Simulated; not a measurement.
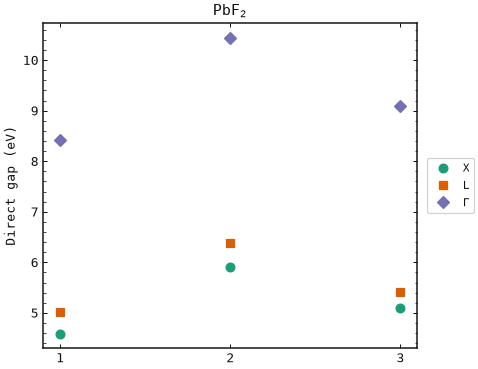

Direct gap at each named k point, by several methods on one cell of PbF2, space group I4/mmm, 3 atoms in the primitive cell, relaxed with r2SCAN+rVV10, then under +4.46 % uniaxial z strain; a = 4.166 Å, c = 6.154 Å (tetragonal axes). All runs are without spin-orbit coupling and carry no moments. Points keep the names that they have in the unstrained cell. The names follow the standardised cell of this lattice; in reduced coordinates of the cell that was run, X is (0.5, 0, 0.5) and L is (0.5, 0.5, 0.5). The smallest gap is indirect or lies off these points.

Question: Which column is which method? They are HSE06, r2SCAN and PBE.

Answer: 1 is PBE; 2 is HSE06; 3 is r2SCAN.

| method | program | X (eV) | L (eV) | Γ (eV) |
| --- | --- | --- | --- | --- |
| PBE | unnamed code | 4.59 | 5.02 | 8.41 |
| r2SCAN | unnamed code | 5.10 | 5.41 | 9.09 |
| HSE06 | unnamed code | 5.91 | 6.38 | 10.44 |

Question: Does HSE06 open these direct gaps by one amount over PBE?

Answer: The shifts are +1.32 eV at X, +1.36 eV at L and +2.03 eV at Γ, and at points that aren't plotted +1.36 eV (U), +1.36 eV (K) and +1.38 eV (W): over the named points that both runs hold, a spread of 0.71 eV on a mean of 1.47 eV, so one shift doesn't describe them.

Settings. PBE: built-in PAW set, 8×8×8 k mesh, 420 eV cutoff, Fermi-Dirac smearing of 0.02 eV. r2SCAN: built-in PAW set, 8×8×8 k mesh, 500 eV cutoff, fixed occupations. HSE06: built-in PAW set, 6×6×6 k mesh, 420 eV cutoff, fixed occupations.

Spin-orbit coupling is left out, which matters for Pb. r2SCAN and HSE06: the PAW data sets were made with another functional. Over all k points computed the smallest gap is 4.31 eV in PBE, 4.81 eV in r2SCAN and 5.62 eV in HSE06, from the valence top at a point off the named ones to the conduction bottom at X. The names follow the standardised cell of this lattice; in reduced coordinates of the cell that was run, U is (0.625, 0.25, 0.625), K is (0.375, 0.375, 0.75) and W is (0.5, 0.25, 0.75).

Wall-clock times with 3 atoms in the input: PBE single point, 1.1 s; r2SCAN single point, 2.7 s; HSE06 single point, 46 s. They ran on 4 threads of Arm Neoverse V1. Launch command: `dft run input.yaml --threads 4 --pin off --max-ram 5529MiB --backend cpu --events-out ev --progress --plain --runs-dir out`. Each time covers all that its run computed. The hosts were shared, so the times are rough. The program was a development build.
